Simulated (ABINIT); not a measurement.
## TiNi: hubbard response calculation (part 3 of 3)

Continued. System: TiNi (Pm-3m, 2 atoms in the cell). Method: Kohn-Sham DFT of a periodic cell, LDA, DFT+U, JTH PAW LDA v2.0, spin-polarised (ABINIT 10.8.3); cutoff 1115.67 eV, 4×4×4 k-mesh, cold smearing of 0.136 eV, collinear spins. The structure derives from a Materials Project entry.

Geometry of the input (Å; fractional positions):
```
2.9881  0.0000  0.0000
0.0000  2.9881  0.0000
0.0000  0.0000  2.9881
Ni 0.0000  0.0000  0.0000
Ti 0.5000  0.5000  0.5000
```

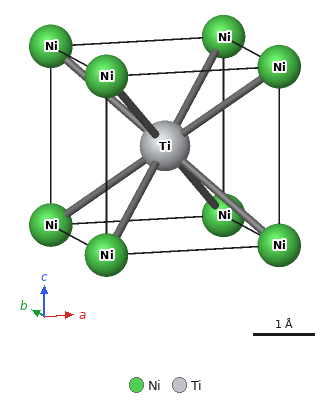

Fig. 1: The structure (ball-and-stick view of the cell of the calculation, seen slightly off an axis). An atom can appear more than once, as a periodic image.

Output, continued
```
 cartesian forces (hartree/bohr) at end:
    1      0.00000000219588     0.00000000132281     0.00000000164388
    2     -0.00000000219588    -0.00000000132281    -0.00000000164388
 frms,max,avg= 1.7582225E-09 2.1958800E-09  -1.393E-09 -1.064E-09 -7.855E-10 h/b

 cartesian forces (eV/Angstrom) at end:
    1      0.00000011291669     0.00000006802137     0.00000008453164
    2     -0.00000011291669    -0.00000006802137    -0.00000008453164
 frms,max,avg= 9.0411438E-08 1.1291669E-07  -7.165E-08 -5.470E-08 -4.039E-08 e/A
 length scales=  5.646626628000  5.646626628000  5.646626628000 bohr
              =  2.988066127989  2.988066127989  2.988066127989 angstroms
 Fermi (or HOMO) energy (hartree) =   0.36773   Average Vxc (hartree)=  -0.45739
 Magnetization (Bohr magneton)=  3.19032802E-07
 Total spin up =  1.49999998E+01   Total spin down =  1.50000002E+01
 Eigenvalues (hartree) for nkpt=  36  k points, SPIN UP:
 kpt#   1, nband= 20, wtk=  0.01563, kpt=  0.0000  0.0000  0.0000 (reduced coord)
  -3.41268   -1.97274   -1.97274   -1.97274   -1.71395   -0.84731   -0.84731   -0.84731
   0.07441    0.21947    0.21947    0.29010    0.29010    0.29010    0.38008    0.38008
   0.45952    0.45952    0.45952    0.68077
      occupation numbers for kpt#   1
   1.00000    1.00000    1.00000    1.00000    1.00000    1.00000    1.00000    1.00000
   1.00000    1.00000    1.00000    1.00000    1.00000    1.00000    0.00067    0.00067
   0.00000    0.00000    0.00000    0.00000
 prteigrs : prtvol=0 or 1, do not print more k-points.

 Eigenvalues (hartree) for nkpt=  36  k points, SPIN DOWN:
 kpt#   1, nband= 20, wtk=  0.01563, kpt=  0.0000  0.0000  0.0000 (reduced coord)
  -3.41268   -1.97274   -1.97274   -1.97274   -1.71395   -0.84731   -0.84731   -0.84731
   0.07441    0.21947    0.21947    0.29010    0.29010    0.29010    0.38008    0.38008
   0.45952    0.45952    0.45952    0.68077
      occupation numbers for kpt#   1
   1.00000    1.00000    1.00000    1.00000    1.00000    1.00000    1.00000    1.00000
   1.00000    1.00000    1.00000    1.00000    1.00000    1.00000    0.00067    0.00067
   0.00000    0.00000    0.00000    0.00000
 prteigrs : prtvol=0 or 1, do not print more k-points.

--- !EnergyTerms
iteration_state     : {dtset: 2, }
comment             : Components of total free energy in Hartree
kinetic             :  3.66425590495007E+01
hartree             :  5.70562924829081E+01
xc                  : -9.83683792085762E+00
Ewald energy        : -1.48255911870170E+02
psp_core            :  7.77355425643729E+00
local_psp           : -1.66882303906431E+02
PAW spherical_terms : -6.26185157861712E+00
internal            : -2.29764499487230E+02
'-kT*entropy'       : -3.16013939805855E-05
total_energy        : -2.29764531088624E+02
total_energy_eV     : -6.25221140107926E+03
...

--- !EnergyTermsDC
iteration_state     : {dtset: 2, }
comment             : '"Double-counting" decomposition of free energy'
band_energy         : -2.34293212997633E+01
Ewald energy        : -1.48255911870170E+02
psp_core            :  7.77355425643729E+00
xc_dc               : -5.46011436897141E+01
PAW spherical_terms : -1.12378885038927E+01
internal            : -2.29750711107103E+02
'-kT*entropy'       : -3.16013939805855E-05
total_energy_dc     : -2.29750742708497E+02
total_energy_dc_eV  : -6.25183620014191E+03
...

--- !EnergyTermsWithPAWCore
iteration_state     : {dtset: 2, }
comment             : 'Components of total free energy, including PAW core contributions'
Total energy        : -2.37039119819261E+03
Total energy DC     : -2.37037740981248E+03
Total energy (eV)   : -6.45016304480928E+04
Total energy DC (eV): -6.45012552471555E+04
...

 Cartesian components of stress tensor (hartree/bohr^3)
  sigma(1 1)=  3.18527125E-04  sigma(3 2)= -6.75832449E-11
  sigma(2 2)=  3.18527048E-04  sigma(3 1)=  2.43704444E-11
  sigma(3 3)=  3.18526951E-04  sigma(2 1)= -9.35808719E-11

-Cartesian components of stress tensor (GPa)         [Pressure= -9.3714E+00 GPa]
- sigma(1 1)=  9.37139155E+00  sigma(3 2)= -1.98836771E-06
- sigma(2 2)=  9.37138929E+00  sigma(3 1)=  7.17003229E-07
- sigma(3 3)=  9.37138644E+00  sigma(2 1)= -2.75324431E-06

================================================================================
== DATASET  3 ==================================================================

--- !DatasetInfo
iteration_state: {dtset: 3, }
dimensions: {natom: 2, nkpt: 36, mband: 20, nsppol: 2, nspinor: 1, nspden: 2, mpw: 2284, }
cutoff_energies: {ecut:  41.0, pawecutdg:  63.0, }
electrons: {nelect:   3.00000000E+01, charge:   0.00000000E+00, occopt:   4.00000000E+00, tsmear:   4.99791000E-03, }
meta: {optdriver: 0, ionmov: 0, optcell: 0, iscf: 17, paral_kgb: 0, }
...

 Exchange-correlation functional for the present dataset will be:
  LDA: Perdew-Wang 92 LSD fit to Ceperley-Alder data - ixc=7
  J.P.Perdew and Y.Wang, PRB 45, 13244 (1992)

 Real(R)+Recip(G) space primitive vectors, cartesian coordinates (Bohr,Bohr^-1):
 R(1)=  5.6466266  0.0000000  0.0000000  G(1)=  0.1770969  0.0000000  0.0000000
 R(2)=  0.0000000  5.6466266  0.0000000  G(2)=  0.0000000  0.1770969  0.0000000
 R(3)=  0.0000000  0.0000000  5.6466266  G(3)=  0.0000000  0.0000000  0.1770969
 Unit cell volume ucvol=  1.8003926E+02 bohr^3
 Angles (23,13,12)=  9.00000000E+01  9.00000000E+01  9.00000000E+01 degrees

 Coarse grid specifications (used for wave-functions):

 getcut: wavevector=  0.0000  0.0000  0.0000  ngfft=  36  36  36
         ecut(hartree)=     41.000   => boxcut(ratio)=   2.21185

 getcut : COMMENT -
  Note that boxcut > 2.2 ; recall that boxcut=Gcut(box)/Gcut(sphere) = 2
  is sufficient for exact treatment of convolution.
  Such a large boxcut is a waste : you could raise ecut
  e.g. ecut=   50.146037 Hartrees makes boxcut=2

 Fine grid specifications (used for densities):

 getcut: wavevector=  0.0000  0.0000  0.0000  ngfft=  45  45  45
         ecut(hartree)=     63.000   => boxcut(ratio)=   2.18086
--------------------------------------------------------------------------------

-inwffil : will read wavefunctions from disk file runi_DS3_WFK

 ******************************************
 DFT+U Method used: FLL
 ******************************************

================================================================================

--- !BeginCycle
iteration_state: {dtset: 3, }
solver: {iscf: 17, nstep: 120, nline: 4, wfoptalg: 10, }
tolerances: {tolvrs: 1.00E-09, }
...

     iter   Etot(hartree)      deltaE(h)  residm     nres2   difmagsph maxmagsph
 ETOT  1  -229.73702965763    -2.297E+02 4.939E-07 1.850E-01 3.836E-06 3.836E-06
 ETOT  2  -229.73767565857    -6.460E-04 5.987E-06 1.630E+00 3.551E-07 3.481E-06
 ETOT  3  -229.73689935455     7.763E-04 1.665E-04 3.172E-03 7.150E-06 7.637E-06
 ETOT  4  -229.73695272452    -5.337E-05 2.468E-06 1.411E-03 6.618E-06 2.360E-06
 ETOT  5  -229.73695244417     2.804E-07 2.011E-07 1.587E-03 4.999E-07 1.860E-06
 ETOT  6  -229.73695165300     7.912E-07 3.056E-08 5.099E-04 1.212E-06 8.471E-07
 ETOT  7  -229.73695132721     3.258E-07 1.749E-08 1.133E-04 5.672E-07 4.893E-07
 ETOT  8  -229.73695125795     6.926E-08 3.082E-09 2.025E-05 1.774E-07 6.667E-07
 ETOT  9  -229.73695124357     1.439E-08 2.170E-09 3.892E-07 5.520E-07 1.516E-07
 ETOT 10  -229.73695124370    -1.364E-10 1.650E-10 8.399E-08 1.596E-07 2.449E-07
 ETOT 11  -229.73695124366     3.985E-11 1.592E-10 1.596E-08 3.873E-08 2.061E-07
 ETOT 12  -229.73695124366    -2.160E-12 4.073E-11 1.010E-08 7.075E-08 1.354E-07
 ETOT 13  -229.73695124366     9.294E-12 9.163E-12 8.123E-10 4.526E-08 9.012E-08

 At SCF step   13       nres2   =  8.12E-10 < tolvrs=  1.00E-09 =>converged.

 Cartesian components of stress tensor (hartree/bohr^3)
  sigma(1 1)=  3.18507072E-04  sigma(3 2)= -3.45790060E-10
  sigma(2 2)=  3.18506536E-04  sigma(3 1)= -7.47308464E-11
  sigma(3 3)=  3.18506847E-04  sigma(2 1)=  1.59779533E-11

--- !ResultsGS
iteration_state: {dtset: 3, }
comment   : Summary of ground state results
lattice_vectors:
- [  5.6466266,   0.0000000,   0.0000000, ]
- [  0.0000000,   5.6466266,   0.0000000, ]
- [  0.0000000,   0.0000000,   5.6466266, ]
lattice_lengths: [   5.64663,    5.64663,    5.64663, ]
lattice_angles: [ 90.000,  90.000,  90.000, ] # degrees, (23, 13, 12)
lattice_volume:   1.8003926E+02
convergence: {deltae:  9.294E-12, res2:  8.123E-10, residm:  9.163E-12, diffor: null, }
etotal    :  -2.29736951E+02
entropy   :   0.00000000E+00
fermie    :   3.67988707E-01
cartesian_stress_tensor: # hartree/bohr^3
- [  3.18507072E-04,   1.59779533E-11,  -7.47308464E-11, ]
- [  1.59779533E-11,   3.18506536E-04,  -3.45790060E-10, ]
- [ -7.47308464E-11,  -3.45790060E-10,   3.18506847E-04, ]
pressure_GPa:  -9.3708E+00
xred      :
- [  0.0000E+00,   0.0000E+00,   0.0000E+00, Ni]
- [  5.0000E-01,   5.0000E-01,   5.0000E-01, Ti]
cartesian_forces: # hartree/bohr
- [  1.70580003E-09,   2.15540334E-09,   6.95992277E-10, ]
- [ -1.70580003E-09,  -2.15540334E-09,  -6.95992277E-10, ]
force_length_stats: {min:   2.83547572E-09, max:   2.83547572E-09, mean:   2.83547572E-09, }
...

 Integrated electronic and magnetization densities in atomic spheres:
 ------------------------------------------------------------------------------------------------------------
 Radius=ratsph(iatom), smearing ratsm=  0.0000. Diff(up-dn)=approximate z local magnetic moment.
    Atom    Radius    up_density   dn_density  Total(up+dn)  Diff(up-dn)
    1 Ni   1.81432     7.948408     7.948408     15.896816    -0.000000
    2 Ti   2.30803     5.103661     5.103661     10.207321     0.000000
 ------------------------------------------------------------------------------------------------------------
  Sum:                13.052069    13.052069     26.104137    -0.000000
 Total magnetization (from the atomic spheres):               -0.000000
 Total magnetization (exact up - dn):                         -0.000000

 ---------- DFT+U DATA ---------------------------------------------------

 ====== For Atom     1, occupations for correlated orbitals. lpawu =   2

 Atom   1. Occ. for lpawu and for spin  1 =   3.75130
 Atom   1. Occ. for lpawu and for spin  2 =   3.75131
 => On atom   1,  local Mag. for lpawu is        0.000000

 == Occupation matrix for correlated orbitals:

 Occupation matrix for spin  1
     0.74647    0.00000    0.00000    0.00000    0.00000
     0.00000    0.74647   -0.00000   -0.00000    0.00000
     0.00000   -0.00000    0.75594   -0.00000   -0.00000
     0.00000   -0.00000   -0.00000    0.74647   -0.00000
     0.00000    0.00000   -0.00000   -0.00000    0.75594

 Occupation matrix for spin  2
     0.74647    0.00000   -0.00000   -0.00000    0.00000
     0.00000    0.74647   -0.00000    0.00000    0.00000
    -0.00000   -0.00000    0.75594   -0.00000   -0.00000
    -0.00000    0.00000   -0.00000    0.74647   -0.00000
     0.00000    0.00000   -0.00000   -0.00000    0.75594

 ---------- calculate U, (J) start ----------

 All pawujat  ok and equal to   1
 macro_uj=1 and nspden=2: standard determination of Hubbard U-parameter

*********************************************************************
************************  Linear Response U  ************************

 Info printed for perturbed atom:    1

  Perturbations           Occupations
 --------------- -----------------------------
    alpha [eV]     Unscreened      Screened
 --------------- -----------------------------
   0.0000000000   7.5149680781   7.5149680781
   0.1000000000   7.4900916760   7.5026029952

                    Scalar response functions:
                    Chi0 [eV^-1]:     -0.55281
                    Chi [eV^-1]:      -0.12365

 The scalar U from the two-point regression scheme is   6.27835 eV.
*********************************************************************
*********************************************************************
Note: For more reliable linear regressions of the response
matrices, it is advised that you have more than two points.
See the LRUJ protocol for more information.

 URES      ii    nat       r_max    U(J)[eV]   U_ASA[eV]   U_inf[eV]
 URES       1      1     0.00000     1.56959     1.26225     1.22110
 URES       2      8     9.78020     5.50324     4.42567     4.28140
 URES       3     27     9.78020     6.04611     4.86224     4.70374
 URES       4     64    19.56050     6.18027     4.97013     4.80811
 URES       5    125    19.56050     6.22812     5.00861     4.84534
 URES       6    216    29.34070     6.24928     5.02563     4.86180

 ---------- calculate U, (J) end --------------

================================================================================

 ----iterations are completed or convergence reached----

 Mean square residual over all n,k,spin=   81.662E-15; max=  91.630E-13
 reduced coordinates (array xred) for    2 atoms
       0.000000000000      0.000000000000      0.000000000000
       0.500000000000      0.500000000000      0.500000000000
 rms dE/dt=  1.3585E-08; max dE/dt=  2.4155E-08; dE/dt below (all hartree)
    1      -0.000000005145     -0.000000000186      0.000000007627
    2       0.000000014119      0.000000024155      0.000000015487

 cartesian coordinates (angstrom) at end:
    1      0.00000000000000     0.00000000000000     0.00000000000000
    2      1.49403306399426     1.49403306399426     1.49403306399426

 cartesian forces (hartree/bohr) at end:
    1      0.00000000170580     0.00000000215540     0.00000000069599
    2     -0.00000000170580    -0.00000000215540    -0.00000000069599
 frms,max,avg= 1.6370627E-09 2.1554033E-09  -7.947E-10 -2.122E-09 -2.047E-09 h/b

 cartesian forces (eV/Angstrom) at end:
    1      0.00000008771576     0.00000011083530     0.00000003578936
    2     -0.00000008771576    -0.00000011083530    -0.00000003578936
 frms,max,avg= 8.4181147E-08 1.1083530E-07  -4.086E-08 -1.091E-07 -1.052E-07 e/A
 length scales=  5.646626628000  5.646626628000  5.646626628000 bohr
              =  2.988066127989  2.988066127989  2.988066127989 angstroms
 Fermi (or HOMO) energy (hartree) =   0.36799   Average Vxc (hartree)=  -0.45744
 Magnetization (Bohr magneton)=  5.24662109E-08
 Total spin up =  1.50000000E+01   Total spin down =  1.50000000E+01
 Eigenvalues (hartree) for nkpt=  36  k points, SPIN UP:
 kpt#   1, nband= 20, wtk=  0.01563, kpt=  0.0000  0.0000  0.0000 (reduced coord)
  -3.41418   -1.97420   -1.97420   -1.97420   -1.71368   -0.84705   -0.84705   -0.84705
   0.07435    0.21977    0.21977    0.29050    0.29050    0.29050    0.38039    0.38039
   0.45979    0.45979    0.45979    0.68067
      occupation numbers for kpt#   1
   1.00000    1.00000    1.00000    1.00000    1.00000    1.00000    1.00000    1.00000
   1.00000    1.00000    1.00000    1.00000    1.00000    1.00000    0.00065    0.00065
   0.00000    0.00000    0.00000    0.00000
 prteigrs : prtvol=0 or 1, do not print more k-points.

 Eigenvalues (hartree) for nkpt=  36  k points, SPIN DOWN:
 kpt#   1, nband= 20, wtk=  0.01563, kpt=  0.0000  0.0000  0.0000 (reduced coord)
  -3.41418   -1.97420   -1.97420   -1.97420   -1.71368   -0.84705   -0.84705   -0.84705
   0.07435    0.21977    0.21977    0.29050    0.29050    0.29050    0.38039    0.38039
   0.45979    0.45979    0.45979    0.68067
      occupation numbers for kpt#   1
   1.00000    1.00000    1.00000    1.00000    1.00000    1.00000    1.00000    1.00000
   1.00000    1.00000    1.00000    1.00000    1.00000    1.00000    0.00065    0.00065
   0.00000    0.00000    0.00000    0.00000
 prteigrs : prtvol=0 or 1, do not print more k-points.

--- !EnergyTerms
iteration_state     : {dtset: 3, }
comment             : Components of total free energy in Hartree
kinetic             :  3.66320532168669E+01
hartree             :  5.70366517383472E+01
xc                  : -9.83565525321620E+00
Ewald energy        : -1.48255911870170E+02
psp_core            :  7.77355425643729E+00
local_psp           : -1.66856264985610E+02
PAW spherical_terms : -6.25890686826359E+00
internal            : -2.29764479765609E+02
'-kT*entropy'       : -2.93337479436990E-05
total_energy        : -2.29764509099357E+02
total_energy_eV     : -6.25221080272081E+03
...

--- !EnergyTermsDC
iteration_state     : {dtset: 3, }
comment             : '"Double-counting" decomposition of free energy'
band_energy         : -2.34351447164139E+01
Ewald energy        : -1.48255911870170E+02
psp_core            :  7.77355425643729E+00
xc_dc               : -5.45818859178414E+01
PAW spherical_terms : -1.12375336619193E+01
internal            : -2.29736921909907E+02
'-kT*entropy'       : -2.93337479436990E-05
total_energy_dc     : -2.29736951243655E+02
total_energy_dc_eV  : -6.25146091526521E+03
...

--- !EnergyTermsWithPAWCore
iteration_state     : {dtset: 3, }
comment             : 'Components of total free energy, including PAW core contributions'
Total energy        : -2.37039117620334E+03
Total energy DC     : -2.37036361834764E+03
Total energy (eV)   : -6.45016298497344E+04
Total energy DC (eV): -6.45008799622788E+04
...

 Cartesian components of stress tensor (hartree/bohr^3)
  sigma(1 1)=  3.18507072E-04  sigma(3 2)= -3.45790060E-10
  sigma(2 2)=  3.18506536E-04  sigma(3 1)= -7.47308464E-11
  sigma(3 3)=  3.18506847E-04  sigma(2 1)=  1.59779533E-11

-Cartesian components of stress tensor (GPa)         [Pressure= -9.3708E+00 GPa]
- sigma(1 1)=  9.37080158E+00  sigma(3 2)= -1.01734948E-05
- sigma(2 2)=  9.37078581E+00  sigma(3 1)= -2.19865741E-06
- sigma(3 3)=  9.37079498E+00  sigma(2 1)=  4.70087615E-07

== END DATASET(S) ==============================================================
================================================================================

 -outvars: echo values of variables after computation  --------
            acell      5.6466266280E+00  5.6466266280E+00  5.6466266280E+00 Bohr
           etotal1    -2.2979218524E+02
           etotal2    -2.2975074271E+02
           etotal3    -2.2973695124E+02
            fcart1    -2.2366039668E-09  1.0411039659E-08 -3.6177846830E-09
                       2.2366039668E-09 -1.0411039659E-08  3.6177846830E-09
            fcart2     2.1958800182E-09  1.3228050893E-09  1.6438786632E-09
                      -2.1958800182E-09 -1.3228050893E-09 -1.6438786632E-09
            fcart3     1.7058000287E-09  2.1554033397E-09  6.9599227685E-10
                      -1.7058000287E-09 -2.1554033397E-09 -6.9599227685E-10
           strten1     3.1840139027E-04  3.1840084762E-04  3.1840124680E-04
                       3.1981230919E-11 -4.2113931400E-12 -2.0961496837E-10
           strten2     3.1852712453E-04  3.1852704772E-04  3.1852695077E-04
                      -6.7583244920E-11  2.4370444412E-11 -9.3580871943E-11
           strten3     3.1850707197E-04  3.1850653599E-04  3.1850684742E-04
                      -3.4579005972E-10 -7.4730846433E-11  1.5977953272E-11
           xangst      0.0000000000E+00  0.0000000000E+00  0.0000000000E+00
                       1.4940330640E+00  1.4940330640E+00  1.4940330640E+00
             xred      0.0000000000E+00  0.0000000000E+00  0.0000000000E+00
                       5.0000000000E-01  5.0000000000E-01  5.0000000000E-01
 Calculation completed.
```

File lruj.log
```
.Version 10.8.3 of LRUJ
--------------------------------------------------------|---------------------------------------
 Linear:        -0.5451283    -0.1236632     6.2520502  |    0.0003671    0.0000009    0.0012367
 Quadratic:     -0.5456407    -0.1236622     6.2538377  |    0.0000010    0.0000005    0.0000336
*************************************************************************************************
*************************************************************************************************
```

Key numbers

```json
{"quantity": "outcome", "value": "converged"}
{"quantity": "space group (tolerance 0.01 Å)", "value": "Pm-3m (221)"}
{"quantity": "electrons treated", "value": "30"}
{"quantity": "free energy", "value": "−6252.2118 eV"}
{"quantity": "Fermi energy", "value": "9.999 eV"}
{"quantity": "gap on the k-point mesh", "value": "none (metallic)"}
{"quantity": "net moment of the cell", "value": "0.00 μB"}
{"quantity": "pressure", "value": "−9.37 GPa"}
{"quantity": "largest force (length of the vector)", "value": "under 0.001 eV/Å"}
{"quantity": "hardware", "value": "1 thread of Intel Xeon (Granite Rapids), 16 GiB of memory available, shared host"}
```

Remarks

Points of doubt noted for this run: cell small for linear response; moments collapsed. The k-point mesh is coarse for a cell of this size, so the results may not be converged.
